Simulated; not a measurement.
## Geometry relaxation, with input and output: C

The run: geometry relaxation of C (Fmmm, 2 atoms in the cell). Method and program: DFT PBE+D3(BJ), scalar-relativistic, plane waves, PAW, no spin polarisation.

The structure derives from an entry of the Crystallography Open Database.

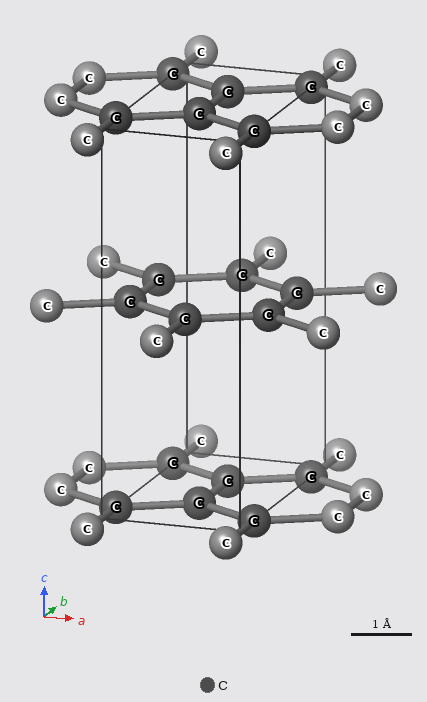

The structure as given in the input (ball-and-stick view of the cell 4 times as large as that of the calculation, set on its symmetry axes, seen slightly off an axis; neighbours outside the cell are drawn fainter). Near neighbours in the crystal (not all of them lie inside the picture): C has 3 C at 1.42 Å.

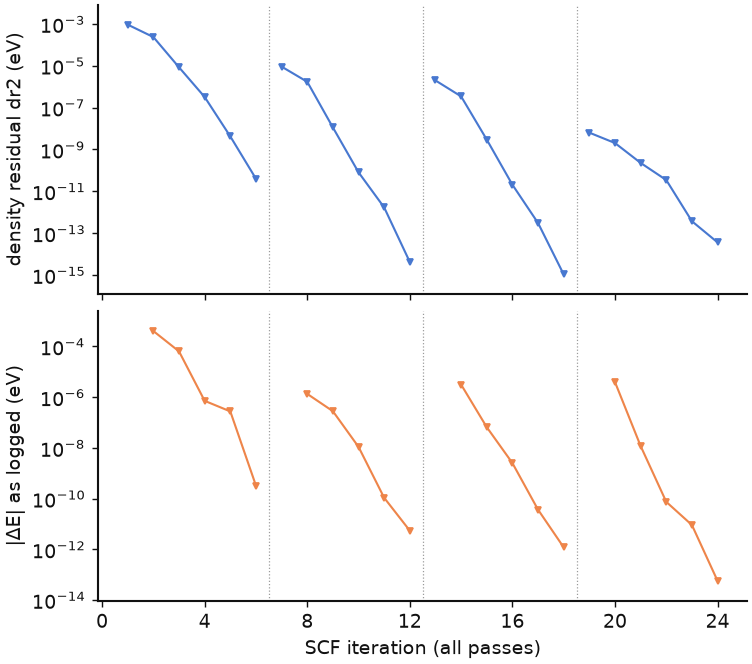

Convergence of the self-consistent field: density residual dr2 and size of the energy change against the SCF iteration. The dotted lines part the SCF passes of the relaxation: geometry steps, rejected trials and re-solves on a re-selected basis. The passes take 6, 6, 6 and 6 iterations.

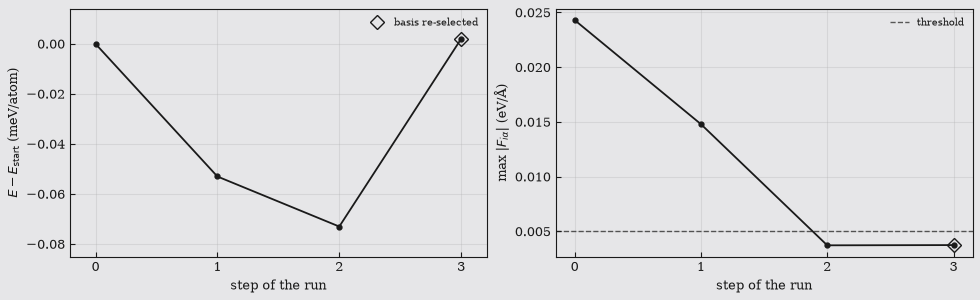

Progress of the relaxation, step by step (the first geometry is step 0 here and step 1 in the log). The atoms keep their places relative to the cell (all moves are under 0.005 Å). The volume changes by −0.2 %, with a 2.465 → 2.466 Å (0.0 %), b 4.269 → 4.268 Å (0.0 %), c 6.799 → 6.784 Å (−0.2 %). The space group stays Fmmm (No. 69). After 2 geometry steps the energy has fallen by 0.1 meV per atom. The largest force component goes from 0.024 to 0.0038 eV/Å. The pressure goes from 0.01 to −0.01 GPa. A last SCF at the same geometry on a re-selected plane-wave basis shifts the energy by +0.1 meV per atom.

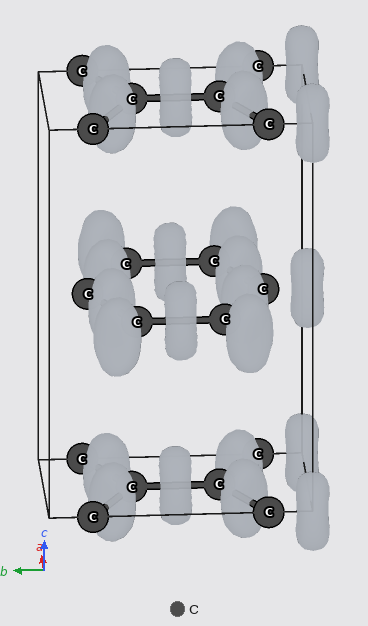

Isosurface of the electron localisation function at 0.8 (grey), seen at an oblique angle. Only the valence region is drawn (cores and ρ < 0.01 e/Å³ removed). Sticks mark near contacts. The outline is the cell set on symmetry axes. Values along some short contacts: C–C (1.42 Å): the ELF peaks at about 0.95 between the atoms (localised, shared-pair bonding). The fields are those of the smooth PAW valence density.

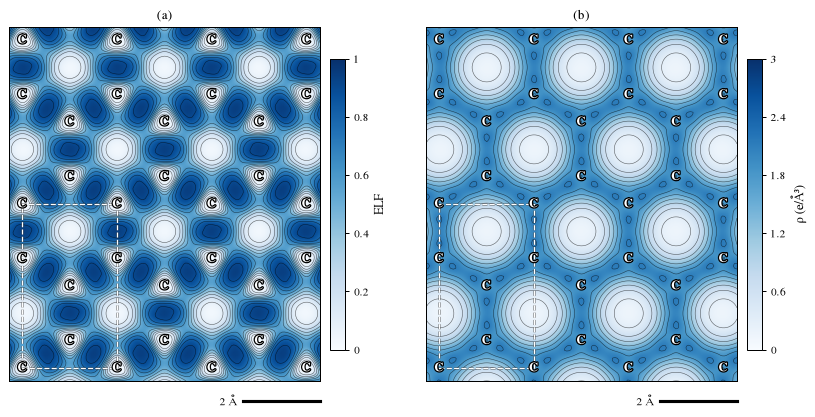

(a) ELF; (b) valence electron density on the (001) plane of the conventional cell. The section cuts through C sites. Away from the nuclei the density in this plane falls to 0.15 e/Å³ at its lowest.

The input that produced these results follows, with the program's output.

The input:
```yaml
crystal:
  lattice:
    - [0.0, 2.1345566522, 3.3995058127]
    - [1.2324769542, 0.0, 3.3995058127]
    - [1.2324769542, 2.1345566522, 0.0]
  atoms:
    - { symbol: C, position: [0.1667315844, 0.8332684156, 0.1667315844] }
    - { symbol: C, position: [0.8332684156, 0.1667315844, 0.8332684156] }
basis:
  ecutwfc: 420
kpoints:
  mp_grid: { grid: [18, 18, 18] }
hamiltonian:
  xc: pbe
  dispersion: d3bj
scf:
  occupations: { method: gaussian, width: 0.02 }
output:
  forces: true
  stress: true
  eigenvalues: true
  write_density: true
  write_potential: true
  elf: true
  volumetric_format: npy
relax:
  adjacent_minimum: "off"
  f_tol: 0.005
  max_steps: 80
  cell: { stress_tol: 0.05 }
```

Launch command:
```bash
dft run input.yaml --threads 2 --pin off --max-ram 6144MiB --backend cpu --events-out ev --progress --plain --runs-dir out
```

Output:
```
Engine: dft, x86_64-unknown-linux-gnu
Pseudopotentials: kind: paw
Pseudopotential: C, paw, valence charge 4, recommended cutoff 420 eV (normal), C.paw
Functional definition: PBE
  parameter kappa = 0.804
  parameter beta = 0.06672455060314922
  exchange = pbe_x(kappa = kappa, mu = beta*pi^2/3)
  correlation = pbe_c(beta = beta)
Crystal: 2 atoms, lattice volume = 17.887 Å³
Basis set: ecut = 420 eV, 333 PW (Γ), exchange–correlation on 54×50×36 points (8 copies of the dense FFT grid, shifted against one another)
Bands: 8, of which v1, the nominal top of the filled ones, is band 4 counted from 1 (3 counted from 0)
Symmetry: 8 space group operations
Space group: Fmmm (ITA 69), of the structure as read, at distance tolerance 2.6e-5 Å
k-points: 865 of 5832
Non-local potential: C, projectors of the file, l = 0: 2, l = 1: 2, l = 2: 1
PAW form: soft (Blöchl's): semilocal exchange-correlation on the pseudo side does not see the compensation charge
PAW one-centre angular grid: C, 110 points (default); XC on 64 Gauss nodes
Initial density: superposition of atomic densities (neutral atoms: chi_scale 0, normalization atom), corrected by the library's trained network
Initial wavefunctions: pseudopotential atomic-orbital guess
Functional: x = pbe(κ = 0.804, μ = 0.2195149727645171), c = pbe(β = 0.06672455060314922)
SCF iter   1: F=—  HF=-502.166785 eV  |F-HF|=—  |Δ(HF+E_count)|=         —  Δρ=2.42e-3  dr2=9.14e-4  ethr=1.77e-3  ⟨swp⟩=5.0  Hψ=46782  notcnv=0
preconditioner: auto → none  [insulator: Δε(μ)=0.072 eV  Ē_g=18.393 eV  σ=0.020 eV  W_gap=0.99  n_scr=2 (ndim 8)  ℏωp=24.8 eV  f_vac=0.010  D(μ)=0.00/eV (n_scr^D=0)  ε∞_Penn≈2.8]
SCF iter   2: F=—  HF=-502.167188 eV  |F-HF|=—  |Δ(HF+E_count)|=   4.03e-4  Δρ=1.27e-3  dr2=2.33e-4  ethr=1.14e-5  ⟨swp⟩=3.0  Hψ=20372  notcnv=0
SCF iter   3: F=—  HF=-502.167251 eV  |F-HF|=—  |Δ(HF+E_count)|=   6.37e-5  Δρ=2.55e-4  dr2=8.37e-6  ethr=2.92e-6  ⟨swp⟩=2.0  Hψ=13057  notcnv=0
SCF iter   4: F=—  HF=-502.167252 eV  |F-HF|=—  |Δ(HF+E_count)|=   7.13e-7  Δρ=6.97e-5  dr2=3.19e-7  ethr=1.05e-7  ⟨swp⟩=2.3  Hψ=10308  notcnv=0
iter 5 did not close the SCF: its close was put off for the readings that it lacked (scf_convergence_deferred on its scf_iter line)
SCF iter   5: F=-502.167252 eV  HF=-502.167252 eV  |F-HF|=1.10e-9  |Δ(HF+E_count)|=   2.73e-7  Δρ=6.34e-6  dr2=4.18e-9  ethr=3.99e-9  ⟨swp⟩=2.3  Hψ=9892  notcnv=0
SCF iter   6: F=-502.167252 eV  HF=-502.167252 eV  |F-HF|=2.27e-13  |Δ(HF+E_count)|=  3.23e-10  Δρ=5.87e-7  dr2=3.98e-11  ethr=5.23e-11  ⟨swp⟩=5.4  Hψ=33908  notcnv=0
SCF 1 converged in 6 iterations: F = -502.167252 eV  dr2 = 3.98e-11
  greatest PAW one-centre occupation: 0.673 electrons in one spin orbital (limit 2), on the C atom at site 1 (counted from 0), in its partial waves of l = 0
relax step   1: F+E_penalty+E_count = -502.16725229 eV  Δ(F+E_penalty+E_count) = +0.000e0 eV  max|allowed force component| = 2.431e-2 eV/Å  Δτ_max = 0.0000 Å  P = +0.011 GPa  Ω = 17.887 Å³  (6 SCF iters, dr2 threshold 1.00e-7 eV, accepted)
Crystal: 2 atoms, lattice volume = 17.861 Å³
Initial density: handed on by an earlier stage of this run
Initial wavefunctions: those handed on with the density
iter 1 solved again at ethr=1.39e-7 eV; its pass at ethr=3.10e-3 eV (dr2=1.11e-5 eV) is discarded
SCF iter   1: F=—  HF=-502.167357 eV  |F-HF|=—  |Δ(HF+E_count)|=         —  Δρ=2.07e-4  dr2=9.01e-6  ethr=1.39e-7  ⟨swp⟩=2.0  Hψ=62803  notcnv=0
preconditioner: auto → none  [insulator: Δε(μ)=0.073 eV  Ē_g=18.376 eV  σ=0.020 eV  W_gap=0.99  n_scr=2 (ndim 8)  ℏωp=24.9 eV  f_vac=0.006  D(μ)=0.00/eV (n_scr^D=0)  ε∞_Penn≈2.8]
SCF iter   2: F=—  HF=-502.167358 eV  |F-HF|=—  |Δ(HF+E_count)|=   1.34e-6  Δρ=9.08e-5  dr2=1.70e-6  ethr=1.13e-7  ⟨swp⟩=2.0  Hψ=9653  notcnv=0
iter 3 did not close the SCF: its close was put off for the readings that it lacked (scf_convergence_deferred on its scf_iter line)
SCF iter   3: F=-502.167358 eV  HF=-502.167358 eV  |F-HF|=1.03e-8  |Δ(HF+E_count)|=   2.78e-7  Δρ=1.09e-5  dr2=1.12e-8  ethr=2.12e-8  ⟨swp⟩=2.9  Hψ=10472  notcnv=0
iter 4 did not close the SCF: its close was put off for the readings that it lacked (scf_convergence_deferred on its scf_iter line)
SCF iter   4: F=-502.167358 eV  HF=-502.167358 eV  |F-HF|=8.04e-11  |Δ(HF+E_count)|=   1.09e-8  Δρ=7.10e-7  dr2=8.06e-11  ethr=1.40e-10  ⟨swp⟩=2.5  Hψ=9207  notcnv=0
iter 5 did not close the SCF: its close was put off for the readings that it lacked (scf_convergence_deferred on its scf_iter line)
SCF iter   5: F=-502.167358 eV  HF=-502.167358 eV  |F-HF|=4.89e-12  |Δ(HF+E_count)|=  1.07e-10  Δρ=1.68e-7  dr2=1.69e-12  ethr=1.01e-12  ⟨swp⟩=2.3  Hψ=10355  notcnv=0
SCF iter   6: F=-502.167358 eV  HF=-502.167358 eV  |F-HF|=1.71e-13  |Δ(HF+E_count)|=  5.40e-12  Δρ=7.46e-9  dr2=4.19e-15  ethr=1.00e-12  ⟨swp⟩=4.1  Hψ=26685  notcnv=0
SCF 2 converged in 6 iterations: F = -502.167358 eV  dr2 = 4.19e-15
relax step   2: F+E_penalty+E_count = -502.16735769 eV  Δ(F+E_penalty+E_count) = -1.054e-4 eV  max|allowed force component| = 1.480e-2 eV/Å  Δτ_max = 0.0001 Å  P = +0.002 GPa  Ω = 17.861 Å³  energy of the carried Pulay correction = +8.769e-5 eV  (6 SCF iters, dr2 threshold 2.00e-7 eV, accepted)
Crystal: 2 atoms, lattice volume = 17.850 Å³
iter 1 solved again at ethr=2.90e-8 eV; its pass at ethr=3.10e-3 eV (dr2=2.32e-6 eV) is discarded
SCF iter   1: F=—  HF=-502.167395 eV  |F-HF|=—  |Δ(HF+E_count)|=         —  Δρ=1.03e-4  dr2=1.97e-6  ethr=2.90e-8  ⟨swp⟩=2.0  Hψ=62837  notcnv=0
preconditioner: auto → none  [insulator: Δε(μ)=0.073 eV  Ē_g=18.377 eV  σ=0.020 eV  W_gap=0.99  n_scr=2 (ndim 8)  ℏωp=24.9 eV  f_vac=0.006  D(μ)=0.00/eV (n_scr^D=0)  ε∞_Penn≈2.8]
SCF iter   2: F=—  HF=-502.167398 eV  |F-HF|=—  |Δ(HF+E_count)|=   3.12e-6  Δρ=4.28e-5  dr2=3.41e-7  ethr=2.46e-8  ⟨swp⟩=2.0  Hψ=9790  notcnv=0
iter 3 did not close the SCF: its close was put off for the readings that it lacked (scf_convergence_deferred on its scf_iter line)
SCF iter   3: F=-502.167398 eV  HF=-502.167398 eV  |F-HF|=2.32e-9  |Δ(HF+E_count)|=   6.52e-8  Δρ=5.35e-6  dr2=2.95e-9  ethr=4.26e-9  ⟨swp⟩=2.8  Hψ=10470  notcnv=0
iter 4 did not close the SCF: its close was put off for the readings that it lacked (scf_convergence_deferred on its scf_iter line)
SCF iter   4: F=-502.167398 eV  HF=-502.167398 eV  |F-HF|=3.04e-11  |Δ(HF+E_count)|=   2.51e-9  Δρ=3.80e-7  dr2=2.06e-11  ethr=3.69e-11  ⟨swp⟩=2.6  Hψ=9521  notcnv=0
iter 5 did not close the SCF: its close was put off for the readings that it lacked (scf_convergence_deferred on its scf_iter line)
SCF iter   5: F=-502.167398 eV  HF=-502.167398 eV  |F-HF|=8.53e-13  |Δ(HF+E_count)|=  3.64e-11  Δρ=6.86e-8  dr2=3.06e-13  ethr=1.00e-12  ⟨swp⟩=2.0  Hψ=8761  notcnv=0
SCF iter   6: F=-502.167398 eV  HF=-502.167398 eV  |F-HF|=1.71e-13  |Δ(HF+E_count)|=  1.19e-12  Δρ=3.80e-9  dr2=1.07e-15  ethr=1.00e-12  ⟨swp⟩=4.0  Hψ=26239  notcnv=0
SCF 3 converged in 6 iterations: F = -502.167398 eV  dr2 = 1.07e-15
relax step   3: F+E_penalty+E_count = -502.16739792 eV  Δ(F+E_penalty+E_count) = -4.022e-5 eV  max|allowed force component| = 3.729e-3 eV/Å  Δτ_max = 0.0001 Å  P = +0.001 GPa  Ω = 17.850 Å³  energy of the carried Pulay correction = +1.249e-4 eV  (6 SCF iters, accepted)
Initial wavefunctions: pseudopotential atomic-orbital guess (no wavefunctions were taken with the density)
iter 1 solved again at ethr=1.71e-7 eV; its pass at ethr=3.10e-3 eV (dr2=1.37e-5 eV) is discarded
SCF iter   1: F=—  HF=-502.167244 eV  |F-HF|=—  |Δ(HF+E_count)|=         —  Δρ=1.69e-5  dr2=6.33e-9  ethr=1.71e-7  ⟨swp⟩=2.6  Hψ=65284  notcnv=0
eigensolver tolerance schedule: the retry pair's looser diagonalisation over-reported the residual by 2161.36 of it (diagonalisation noise at 0.14 of the residual, at the tolerance the schedule requests for it); recorded, not acted on — ethr = c·dr2/N_el stays at c = 1.0e-1
preconditioner: auto → none  [insulator: Δε(μ)=0.073 eV  Ē_g=18.377 eV  σ=0.020 eV  W_gap=0.99  n_scr=2 (ndim 8)  ℏωp=24.9 eV  f_vac=0.007  D(μ)=0.00/eV (n_scr^D=0)  ε∞_Penn≈2.8]
SCF iter   2: F=—  HF=-502.167248 eV  |F-HF|=—  |Δ(HF+E_count)|=   3.93e-6  Δρ=8.73e-6  dr2=2.02e-9  ethr=7.92e-11  ⟨swp⟩=2.9  Hψ=11638  notcnv=0
SCF iter   3: F=—  HF=-502.167248 eV  |F-HF|=—  |Δ(HF+E_count)|=   1.18e-8  Δρ=1.16e-6  dr2=2.27e-10  ethr=2.53e-11  ⟨swp⟩=2.0  Hψ=10380  notcnv=0
SCF iter   4: F=—  HF=-502.167248 eV  |F-HF|=—  |Δ(HF+E_count)|=  7.40e-11  Δρ=4.79e-7  dr2=3.45e-11  ethr=2.84e-12  ⟨swp⟩=1.9  Hψ=8858  notcnv=0
iter 5 did not close the SCF: its close was put off for the readings that it lacked (scf_convergence_deferred on its scf_iter line)
SCF iter   5: F=-502.167248 eV  HF=-502.167248 eV  |F-HF|=5.68e-14  |Δ(HF+E_count)|=  9.04e-12  Δρ=3.88e-8  dr2=3.72e-13  ethr=1.00e-12  ⟨swp⟩=2.0  Hψ=9920  notcnv=0
SCF iter   6: F=-502.167248 eV  HF=-502.167248 eV  |F-HF|=5.68e-14  |Δ(HF+E_count)|=  5.68e-14  Δρ=1.19e-8  dr2=3.62e-14  ethr=1.00e-12  ⟨swp⟩=3.5  Hψ=24461  notcnv=0
SCF 4 converged in 6 iterations: F = -502.167248 eV  dr2 = 3.62e-14
relax step   4: F+E_penalty+E_count = -502.16724826 eV  Δ(F+E_penalty+E_count) = +1.497e-4 eV  max|allowed force component| = 3.751e-3 eV/Å  Δτ_max = 0.0000 Å  P = -0.010 GPa  Ω = 17.850 Å³  stress off target by 4.53e-2 GPa  SCF on the basis re-selected at this cell (its energy is not comparable with the rows above)  (6 SCF iters)
basis re-selected at this cell: Δ(F+E_penalty+E_count) = +1.497e-4 eV, ΔP = -0.012 GPa vs the last step (what re-selecting the basis moved, of the pressure what is left beyond the Pulay correction that the steps carried, after the strain that the cell walked since its last selection, with what the two solves' SCF thresholds leave and, on support functions, any second-order correction that the steps lacked; it is no measure of the basis error at this ecutwfc). This SCF's stress stands 4.53e-2 GPa from its target on what of the cell is left free (relax.cell.stress_tol is 5.00e-2 GPa) and its largest allowed force component is 3.75e-3 eV/Å (relax.f_tol is 5.00e-3 eV/Å): within both
SCF converged after 6 iterations
Free energy (F): -502.167248 eV
Harris-Foulkes:  -502.167248 eV  (|F-HF|=5.68e-14)
Internal energy: -502.167248 eV  (E = F + TS)
E sigma→0 (E₀):  -502.167248 eV
Entropy (-TS):   -0.000001 eV (-0.000 meV/atom)
Fermi energy:    6.863948 eV
--- Per-component energies (eV) ---
  E_band       = -18.117658
  E_kinetic    = 181.890229
  E_local      = -311.349838  (includes V_loc(G=0)·N_el)
  E_nonlocal   = 54.611976
  E_hartree    = 94.625477
  E_xc         = -96.035464
  E_vxc        = -118.910236  (∫ρ·V_xc dr)
  E_paw        = -198.691103  (= ΣΔE_a)
  E_vpaw       = -13.610763  (= ΣTr[D̂ρ^β])
  E_aug_tail   = 0.000016  (compensation charges beyond the density's cutoff)
  E_ewald      = -226.909919
  E_disp       = -0.308623  (pairwise vdW)
  E_smearing   = -0.000001  (= −TS)
  E_closure    = -0.000000  (closes the sum)
  Σ components = -502.167248   (vs F -502.167248, Δ=0.00e0)
--- Forces (eV/Å), atoms counted from 1 ---
  atom   1  C      0.00000000    -0.00375120     0.00000000
  atom   2  C      0.00000000     0.00375120     0.00000000
  max |Σ_I F_I| component: 0.00e0 eV/Å
--- Stress (GPa, compression-positive) ---
       -0.035275       0.000000       0.000000
        0.000000      -0.041384       0.000000
        0.000000       0.000000       0.045334
  P = ⅓ Tr σ = -0.0104 GPa (-0.104 kbar)
--- Band table (eV; the first three rows and the last of 865) ---
  k-point 0: bands = ["-12.7801", "0.2492", "3.8485", "3.8610", "11.0616", "15.2102", "15.2736", "18.2458"]
  k-point 1: bands = ["-12.7046", "0.3157", "3.5617", "3.6951", "11.1876", "15.2942", "15.5447", "17.9756"]
  k-point 2: bands = ["-12.4785", "0.5156", "2.7488", "3.2786", "11.5636", "15.3379", "16.4286", "17.2095"]
  k-point 864: bands = ["-12.5043", "-1.6101", "3.8283", "3.8599", "15.1800", "15.2435", "17.1627", "18.3756"]
--- Relaxed structure (3 steps of the walk, 3 accepted, 1 SCFs on fresh bases) ---
  F+E_penalty+E_count = -502.16724826 eV   max|allowed force component| = 3.751e-3 eV/Å   (the final SCF, on the basis selected at the relaxed cell)
  cell:  # Å, volume = 17.8496 Å³
    - [0.0, 2.1341717702755996, 3.3921351587367607]
    - [1.2328129400541565, 0.0, 3.3921351587367607]
    - [1.2328129400541565, 2.1341717702755996, 0.0]
  atoms:
    - { symbol: C, position: [0.16669966230367045, 0.8333003376963295, 0.16669966230367056] }
    - { symbol: C, position: [0.8333003376963293, 0.16669966230367056, 0.8333003376963295] }
```

Trajectory as extended XYZ (Å, eV, eV/Å), 4 frames, from step=1 to step=4:
```
2
Lattice="0.0000 2.1346 3.3995 1.2325 0.0000 3.3995 1.2325 2.1346 0.0000" Properties=species:S:1:pos:R:3:forces:R:3 step=1 energy=-502.16725 pressure_GPa=0.01
C     1.2325    0.7118    3.3995    0.0000  -0.0243   0.0000
C     1.2325    3.5573    3.3995    0.0000   0.0243   0.0000
2
Lattice="0.0000 2.1343 3.3943 1.2327 0.0000 3.3943 1.2327 2.1343 0.0000" Properties=species:S:1:pos:R:3:forces:R:3 step=2 energy=-502.16736 pressure_GPa=0.00
C     1.2327    0.7117    3.3943    0.0000  -0.0148   0.0000
C     1.2327    3.5569    3.3943    0.0000   0.0148   0.0000
2
Lattice="0.0000 2.1342 3.3921 1.2328 0.0000 3.3921 1.2328 2.1342 0.0000" Properties=species:S:1:pos:R:3:forces:R:3 step=3 energy=-502.16740 pressure_GPa=0.00
C     1.2328    0.7115    3.3921    0.0000  -0.0037   0.0000
C     1.2328    3.5568    3.3921    0.0000   0.0037   0.0000
2
Lattice="0.0000 2.1342 3.3921 1.2328 0.0000 3.3921 1.2328 2.1342 0.0000" Properties=species:S:1:pos:R:3:forces:R:3 step=4 energy=-502.16725 pressure_GPa=-0.01
C     1.2328    0.7115    3.3921    0.0000  -0.0038   0.0000
C     1.2328    3.5568    3.3921    0.0000   0.0038   0.0000
```

Results in brief:

| quantity | value |
| --- | --- |
| outcome | converged |
| space group (tolerance 0.01 Å) | Fmmm (69) |
| electrons treated | 8 |
| free energy | −502.1672 eV |
| Fermi energy | 6.864 eV |
| gap on the k-point mesh | 0.07 eV |
| pressure | −0.01 GPa |
| final volume | 17.85 Å³ |
| largest force (length of the vector) at the end | 0.004 eV/Å |
| final cell | a = 4.008 Å, b = 3.609 Å, c = 2.465 Å, α = 80.16°, β = 62.54°, γ = 37.30° |
| hardware | 2 threads of an x86-64 CPU, shared host |
| wall time | 11 s (CPU time 22 s) |
| peak memory | 0.52 GiB |
